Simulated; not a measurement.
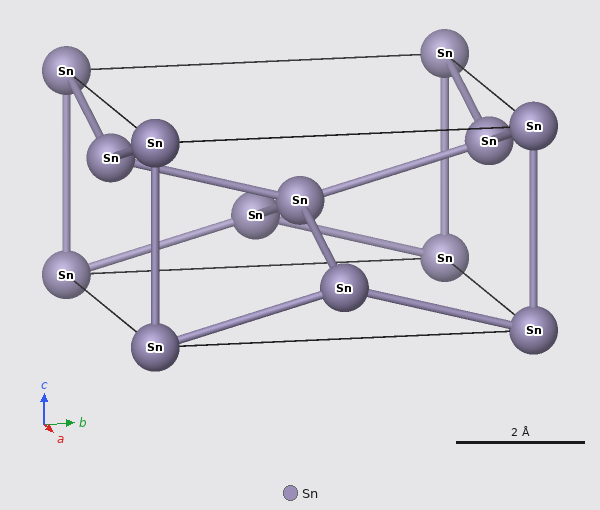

*The starting structure (ball-and-stick view of the cell 2 times as large as that of the calculation, set on its symmetry axes, seen slightly off an axis).*

Near neighbours in the crystal (not all of them lie inside the picture): Sn has 6 Sn at 3.15 to 3.26 Å.

Geometry relaxation, with input and output: Sn

System: Sn (I4₁/amd, 2 atoms in the cell).
Method: DFT, PBE, plane waves, PAW, no spin polarisation.

The structure derives from an entry of the Crystallography Open Database.

## The program's output
```
Engine: dft, x86_64-unknown-linux-gnu
Pseudopotentials: kind: paw
Pseudopotential: Sn, paw, valence charge 14, recommended cutoff 420 eV (normal), Sn.paw
Functional definition: PBE
  parameter kappa = 0.804
  parameter beta = 0.06672455060314922
  exchange = pbe_x(kappa = kappa, mu = beta*pi^2/3)
  correlation = pbe_c(beta = beta)
Crystal: 2 atoms, lattice volume = 60.402 Å³
Basis set: ecut = 420 eV, 1157 PW (Γ), exchange–correlation on 64×64×64 points (8 copies of the dense FFT grid, shifted against one another)
Bands: 18, of which v1, the nominal top of the filled ones, is band 14 counted from 1 (13 counted from 0)
Symmetry: 16 space group operations
Space group: I41/amd (ITA 141), of the structure as read, at distance tolerance 3.9e-5 Å
k-points: 30 of 216
Non-local potential: Sn, projectors of the file, l = 0: 2, l = 1: 2, l = 2: 2, l = 3: 2
PAW form: soft (Blöchl's): semilocal exchange-correlation on the pseudo side does not see the compensation charge
PAW one-centre angular grid: Sn, 590 points (default); XC on 64 Gauss nodes
Initial density: superposition of atomic densities (neutral atoms: chi_scale 0, normalization atom), corrected by the library's trained network
Initial wavefunctions: pseudopotential atomic-orbital guess
Functional: x = pbe(κ = 0.804, μ = 0.2195149727645171), c = pbe(β = 0.06672455060314922)
SCF iter   1: F=—  HF=-12048.352944 eV  |F-HF|=—  |Δ(HF+E_count)|=         —  Δρ=9.04e-4  dr2=3.07e-4  ethr=1.77e-3  ⟨swp⟩=5.7  Hψ=2667  notcnv=0
preconditioner: auto → Kerker (q_TF=auto, 2.400 Å⁻¹)  [metal: Δε(μ)=0.030 eV  Ē_g=19.859 eV  σ=0.150 eV  W_gap=0.05  n_scr=16 (ndim 8)  ℏωp=25.3 eV  f_vac=0.000  D(μ)=1.30/eV (n_scr^D=4)]
SCF iter   2: F=—  HF=-12048.351691 eV  |F-HF|=—  |Δ(HF+E_count)|=   1.25e-3  Δρ=5.38e-4  dr2=1.29e-4  ethr=1.10e-6  ⟨swp⟩=2.2  Hψ=1212  notcnv=0
SCF iter   3: F=—  HF=-12048.351752 eV  |F-HF|=—  |Δ(HF+E_count)|=   6.10e-5  Δρ=2.62e-4  dr2=3.02e-5  ethr=4.61e-7  ⟨swp⟩=2.9  Hψ=986  notcnv=0
SCF iter   4: F=—  HF=-12048.351774 eV  |F-HF|=—  |Δ(HF+E_count)|=   2.23e-5  Δρ=8.81e-5  dr2=3.42e-6  ethr=1.08e-7  ⟨swp⟩=2.0  Hψ=665  notcnv=0
SCF iter   5: F=—  HF=-12048.351772 eV  |F-HF|=—  |Δ(HF+E_count)|=   1.77e-6  Δρ=2.52e-5  dr2=3.22e-7  ethr=1.22e-8  ⟨swp⟩=2.0  Hψ=952  notcnv=0
SCF iter   6: F=-12048.351772 eV  HF=-12048.351772 eV  |F-HF|=1.18e-10  |Δ(HF+E_count)|=   1.20e-7  Δρ=2.13e-6  dr2=1.47e-9  ethr=3.57e-10  ⟨swp⟩=9.8  Hψ=3910  notcnv=0
SCF 1 converged in 6 iterations: F = -12048.351772 eV  dr2 = 1.47e-9
  greatest PAW one-centre occupation: 0.991 electrons in one spin orbital (limit 2), on the Sn atom at site 1 (counted from 0), in its partial waves of l = 2
relax step   1: F+E_penalty+E_count = -12048.35177221 eV  Δ(F+E_penalty+E_count) = +0.000e0 eV  max|allowed force component| = 1.735e-18 eV/Å  Δτ_max = 0.0000 Å  P = -2.346 GPa  Ω = 60.402 Å³  fix = [volume]  reactions: volume -2.346 GPa  (6 SCF iters, dr2 threshold 1.00e-7 eV, accepted)
Initial density: handed on by an earlier stage of this run
Initial wavefunctions: those handed on with the density
iter 1 solved again at ethr=4.85e-9 eV; its pass at ethr=3.10e-3 eV (dr2=1.36e-6 eV) is discarded
SCF iter   1: F=—  HF=-12048.351828 eV  |F-HF|=—  |Δ(HF+E_count)|=         —  Δρ=6.94e-5  dr2=4.70e-6  ethr=4.85e-9  ⟨swp⟩=3.0  Hψ=3272  notcnv=0
eigensolver tolerance schedule calibrated: the retry pair's looser diagonalisation under-reported the residual by θ = 0.71 (0.12/decade); ethr = c·dr2/N_el runs at the constant in force after the calibration composes with the one it found (an armed cap, an earlier calibration), c = 6.7e-2
preconditioner: auto → Kerker (q_TF=auto, 2.400 Å⁻¹)  [metal: Δε(μ)=0.033 eV  Ē_g=19.861 eV  σ=0.150 eV  W_gap=0.06  n_scr=16 (ndim 8)  ℏωp=25.3 eV  f_vac=0.000  D(μ)=1.30/eV (n_scr^D=4)]
SCF iter   2: F=—  HF=-12048.351826 eV  |F-HF|=—  |Δ(HF+E_count)|=   1.45e-6  Δρ=4.61e-5  dr2=2.12e-6  ethr=4.85e-9  ⟨swp⟩=1.1  Hψ=542  notcnv=0
SCF iter   3: F=-12048.351825 eV  HF=-12048.351825 eV  |F-HF|=5.29e-9  |Δ(HF+E_count)|=   6.63e-7  Δρ=4.23e-6  dr2=1.15e-8  ethr=7.96e-11  ⟨swp⟩=7.8  Hψ=3657  notcnv=0
SCF 2 converged in 3 iterations: F = -12048.351825 eV  dr2 = 1.15e-8
relax step   2: F+E_penalty+E_count = -12048.35182548 eV  Δ(F+E_penalty+E_count) = -5.327e-5 eV  max|allowed force component| = 1.735e-18 eV/Å  Δτ_max = 0.0000 Å  P = -2.343 GPa  Ω = 60.402 Å³  energy of the carried Pulay correction = -3.923e-7 eV  fix = [volume]  reactions: volume -2.343 GPa  (3 SCF iters, dr2 threshold 3.34e-8 eV, accepted)
Initial wavefunctions: pseudopotential atomic-orbital guess (no wavefunctions were taken with the density)
iter 1 solved again at ethr=1.33e-7 eV; its pass at ethr=3.10e-3 eV (dr2=3.73e-5 eV) is discarded
SCF iter   1: F=—  HF=-12048.351828 eV  |F-HF|=—  |Δ(HF+E_count)|=         —  Δρ=4.53e-6  dr2=1.19e-8  ethr=1.33e-7  ⟨swp⟩=2.9  Hψ=3993  notcnv=0
eigensolver tolerance schedule: the retry pair's looser diagonalisation over-reported the residual by 3135.32 of it (diagonalisation noise at 0.16 of the residual, at the tolerance the schedule requests for it); recorded, not acted on — ethr = c·dr2/N_el stays at c = 1.0e-1
SCF iter   2: F=—  HF=-12048.351828 eV  |F-HF|=—  |Δ(HF+E_count)|=   1.86e-7  Δρ=3.03e-6  dr2=6.22e-9  ethr=4.24e-11  ⟨swp⟩=2.8  Hψ=1039  notcnv=0
SCF iter   3: F=—  HF=-12048.351828 eV  |F-HF|=—  |Δ(HF+E_count)|=   2.96e-9  Δρ=1.04e-6  dr2=6.33e-10  ethr=2.22e-11  ⟨swp⟩=2.9  Hψ=970  notcnv=0
SCF iter   4: F=-12048.351828 eV  HF=-12048.351828 eV  |F-HF|=2.00e-11  |Δ(HF+E_count)|=  8.55e-11  Δρ=4.12e-7  dr2=6.76e-11  ethr=1.00e-12  ⟨swp⟩=5.0  Hψ=2966  notcnv=0
SCF 3 converged in 4 iterations: F = -12048.351828 eV  dr2 = 6.76e-11
relax step   3: F+E_penalty+E_count = -12048.35182806 eV  Δ(F+E_penalty+E_count) = -2.581e-6 eV  max|allowed force component| = 1.735e-18 eV/Å  Δτ_max = 0.0000 Å  P = -2.343 GPa  Ω = 60.402 Å³  fix = [volume]  reactions: volume -2.343 GPa  stress off target by 3.66e-2 GPa on what of the cell is left free  SCF on the basis re-selected at this cell (its energy is not comparable with the rows above)  (4 SCF iters)
```

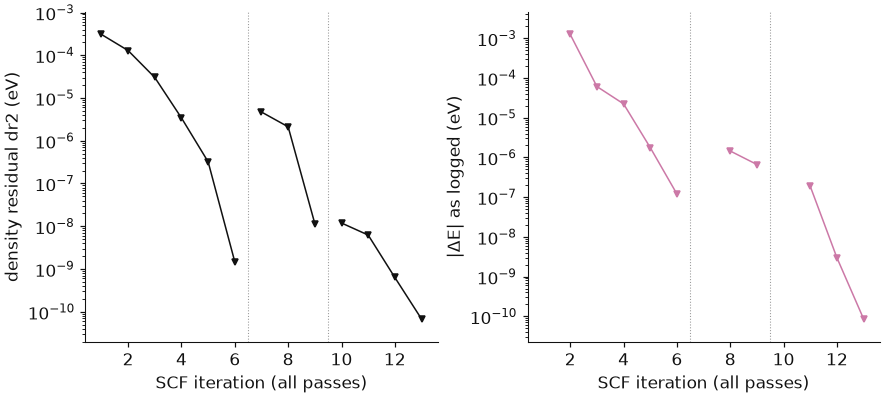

*Convergence of the self-consistent field: density residual dr2 and size of the energy change against the SCF iteration. The dotted lines part the SCF passes of the relaxation: geometry steps, rejected trials and re-solves on a re-selected basis.*

The passes take 6, 3 and 4 iterations.

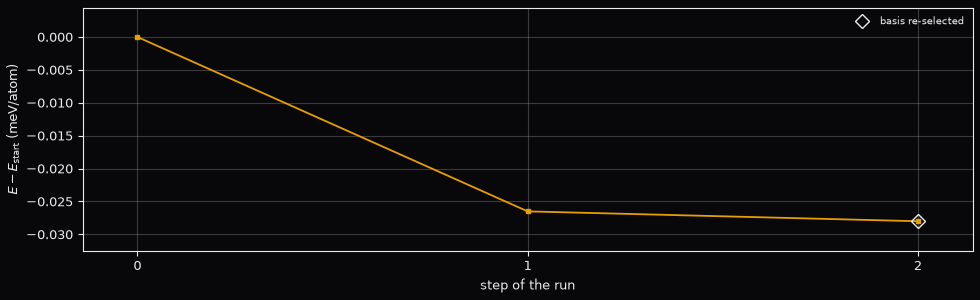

*Progress of the relaxation, step by step (the first geometry is step 0 here and step 1 in the log).*

No atom moves by more than 0.005 Å relative to the cell. Among the contacts that change: Sn1–Sn1 3.259 → 3.263 Å. The space group stays I4_1/amd (No. 141). Over 1 geometry step the energy falls by next to nothing (0.0 meV per atom). All forces vanish by symmetry, so only the cell relaxes. Pressure: −2.35 GPa at the start and −2.34 GPa at the end. A last SCF at the same geometry on a re-selected plane-wave basis shifts the energy by next to nothing (0.0 meV per atom). (Atoms are counted from 1 in the order of the input.)

```
basis re-selected at this cell: Δ(F+E_penalty+E_count) = -2.581e-6 eV, ΔP = +0.000 GPa vs the last step (what re-selecting the basis moved, of the pressure what is left beyond the Pulay correction that the steps carried, after the strain that the cell walked since its last selection, with what the two solves' SCF thresholds leave and, on support functions, any second-order correction that the steps lacked; it is no measure of the basis error at this ecutwfc). This SCF's stress stands 3.66e-2 GPa from its target on what of the cell is left free (relax.cell.stress_tol is 1.00e-1 GPa) and its largest allowed force component is 1.73e-18 eV/Å (relax.f_tol is 1.00e-2 eV/Å): within both
SCF converged after 4 iterations
Free energy (F): -12048.351828 eV
Harris-Foulkes:  -12048.351828 eV  (|F-HF|=2.00e-11)
Internal energy: -12048.258692 eV  (E = F + TS)
E sigma→0 (E₀):  -12048.305260 eV
Entropy (-TS):   -0.093136 eV (-46.568 meV/atom)
Fermi energy:    9.261332 eV
--- Per-component energies (eV) ---
  E_band       = -203.407349
  E_kinetic    = 370.738715
  E_local      = -1846.284075  (includes V_loc(G=0)·N_el)
  E_nonlocal   = -65.089604
  E_hartree    = 1118.340565
  E_xc         = -764.219423
  E_vxc        = -190.752096  (∫ρ·V_xc dr)
  E_paw        = -8271.450282  (= ΣΔE_a)
  E_vpaw       = -708.701739  (= ΣTr[D̂ρ^β])
  E_aug_tail   = -0.000001  (compensation charges beyond the density's cutoff)
  E_ewald      = -2590.294588
  E_smearing   = -0.093136  (= −TS)
  E_closure    = -0.000000  (closes the sum)
  Σ components = -12048.351828   (vs F -12048.351828, Δ=0.00e0)
--- Forces (eV/Å), atoms counted from 1 ---
  atom   1  Sn    -0.00000000     0.00000000     0.00000000
  atom   2  Sn    -0.00000000     0.00000000     0.00000000
  max |Σ_I F_I| component: 3.47e-18 eV/Å
--- Stress (GPa, compression-positive) ---
       -2.361073       0.000000       0.000000
        0.000000      -2.361073       0.000000
        0.000000       0.000000      -2.306107
  P = ⅓ Tr σ = -2.3428 GPa (-23.428 kbar)
--- Band table (eV; the first three rows and the last of 30) ---
  k-point 0: bands = ["-12.3109", "-12.2665", "-12.2239", "-12.2169", "-12.1059", "-12.1059", "-12.0987", "-12.0987", "-12.0405", "-11.9586", "-1.1688", "5.1357", "7.4580", "7.4580", "12.2943", "14.7924", "14.7924", "15.5760"]
  k-point 1: bands = ["-12.2943", "-12.2681", "-12.2327", "-12.2041", "-12.1137", "-12.0989", "-12.0956", "-12.0930", "-12.0498", "-11.9748", "-0.9443", "4.0209", "7.7220", "8.2152", "13.2930", "13.3543", "13.7138", "15.4572"]
  k-point 2: bands = ["-12.2692", "-12.2501", "-12.2491", "-12.1702", "-12.1405", "-12.0957", "-12.0863", "-12.0766", "-12.0709", "-12.0128", "-0.2739", "2.3136", "8.5008", "9.2719", "11.4209", "11.9931", "15.1132", "15.2100"]
  k-point 29: bands = ["-12.2726", "-12.2726", "-12.1194", "-12.1194", "-12.1163", "-12.1163", "-12.1043", "-12.1043", "-12.0960", "-12.0960", "1.8659", "1.8659", "4.9800", "4.9800", "14.1592", "14.1592", "17.4084", "17.4084"]
--- Relaxed structure (2 steps of the walk, 2 accepted, 1 SCFs on fresh bases) ---
  F+E_penalty+E_count = -12048.35182806 eV   max|allowed force component| = 1.735e-18 eV/Å   (the final SCF, on the basis selected at the relaxed cell)
  cell:  # Å, volume = 60.4016 Å³
    - [-3.0422315802543594, 3.0422315802543594, 1.6315639746514472]
    - [3.0422315802543594, -3.0422315802543594, 1.6315639746514472]
    - [3.0422315802543594, 3.0422315802543594, -1.6315639746514472]
  atoms:
    - { symbol: Sn, position: [1.977092776138284e-36, -4.94273194034571e-37, 1.4828195821037129e-36] }
    - { symbol: Sn, position: [0.7499999999999999, 0.25, 0.49999999999999994] }
```

## Trajectory as extended XYZ (Å, eV, eV/Å), 3 frames, from step=1 to step=3
```
2
Lattice="-3.0441 3.0441 1.6295 3.0441 -3.0441 1.6295 3.0441 3.0441 -1.6295" Properties=species:S:1:pos:R:3:forces:R:3 step=1 energy=-12048.35177 pressure_GPa=-2.35
Sn    0.0000    0.0000    0.0000    0.0000   0.0000   0.0000
Sn    0.0000    3.0441    0.8148    0.0000   0.0000   0.0000
2
Lattice="-3.0422 3.0422 1.6316 3.0422 -3.0422 1.6316 3.0422 3.0422 -1.6316" Properties=species:S:1:pos:R:3:forces:R:3 step=2 energy=-12048.35182 pressure_GPa=-2.34
Sn    0.0000    0.0000    0.0000    0.0000   0.0000   0.0000
Sn    0.0000    3.0422    0.8158    0.0000   0.0000   0.0000
2
Lattice="-3.0422 3.0422 1.6316 3.0422 -3.0422 1.6316 3.0422 3.0422 -1.6316" Properties=species:S:1:pos:R:3:forces:R:3 step=3 energy=-12048.35183 pressure_GPa=-2.34
Sn    0.0000    0.0000    0.0000    0.0000   0.0000   0.0000
Sn    0.0000    3.0422    0.8158    0.0000   0.0000   0.0000
```

The run was set up as follows.

## Input file
```yaml
crystal:
  lattice:
    - [-3.0441318429, 3.0441318429, 1.6295276421]
    - [3.0441318429, -3.0441318429, 1.6295276421]
    - [3.0441318429, 3.0441318429, -1.6295276421]
  atoms:
    - { symbol: Sn, position: [0.0, 0.0, 0.0] }
    - { symbol: Sn, position: [0.75, 0.25, 0.5] }
basis:
  ecutwfc: 420
kpoints:
  mp_grid: { grid: [6, 6, 6] }
hamiltonian:
  xc: pbe
scf:
  occupations: { method: fermi_dirac, width: 0.15 }
output:
  forces: true
  stress: true
  eigenvalues: true
  write_density: true
  write_potential: true
  elf: true
  volumetric_format: npy
relax:
  adjacent_minimum: "off"
  f_tol: 0.01
  max_steps: 30
  cell: { stress_tol: 0.1, fix: [volume] }
```

Run as:
```bash
dft run input.yaml --threads 1 --pin off --max-ram 2560MiB --backend cpu --events-out ev --progress --plain --runs-dir out
```

## Summary

```json
{"quantity": "outcome", "value": "converged"}
{"quantity": "space group (tolerance 0.01 Å)", "value": "I4₁/amd (141)"}
{"quantity": "electrons treated", "value": "28"}
{"quantity": "free energy", "value": "−12048.3518 eV"}
{"quantity": "Fermi energy", "value": "9.261 eV"}
{"quantity": "gap on the k-point mesh", "value": "none (metallic)"}
{"quantity": "pressure", "value": "−2.34 GPa"}
{"quantity": "final volume", "value": "60.40 Å³"}
{"quantity": "largest force (length of the vector) at the end", "value": "under 0.001 eV/Å"}
{"quantity": "final cell", "value": "a = 4.601 Å, b = 4.601 Å, c = 4.601 Å, α = 97.22°, β = 97.22°, γ = 138.46°"}
{"quantity": "hardware", "value": "1 thread of Intel Xeon (Sapphire Rapids), 64 GiB of memory available, shared host"}
{"quantity": "wall time", "value": "4.3 s"}
{"quantity": "peak memory", "value": "0.38 GiB"}
```

## Notes

Settings noted for this run: volume x 1.06, shape and atoms relaxed. These settings are looser than, or depart from, a standard set-up, so the numbers are not reference values for this system. Results are sensitive to the k-point mesh.
